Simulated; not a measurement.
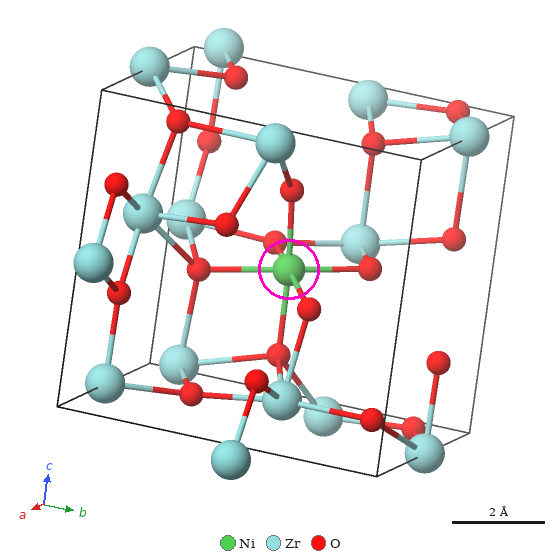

A ball-and-stick rendering, viewed slightly off an axis. The lines enclose the supercell; boundary atoms appear with their images. The host is ZrO$_{2}$, in a cell of 24 sites, and the cell carries a charge of +1. A ring marks the defect's site.

Q: Which defect is modelled here, and what are its neighbours?

A: Nickel on a zirconium site (a substitutional impurity). It is bonded to six O in a distorted octahedral arrangement at about 1.8 to 2.0 Å. Not all metal-metal contacts are counted.

The numbers come from DFT PBEsol, scalar-relativistic, plane waves, PAW, using a kinetic-energy cutoff of 420 eV, a 2×2×2 sampling of the Brillouin zone, Gaussian smearing of 0.01 eV, collinear spins.

Q: Does the cell have a net magnetic moment?

A: Yes, 1.0 μB in the cell.

The atoms were relaxed in the host's cell with DFT PBEsol, scalar-relativistic, plane waves, PAW.

Run time: the PBEsol relaxation behind this (24 atoms in its input) took 17 s of wall time on 4 threads of Intel Xeon 6975P-C (Granite Rapids), with a peak memory of 1.1 GiB. The machine was shared, and the program was a development build.
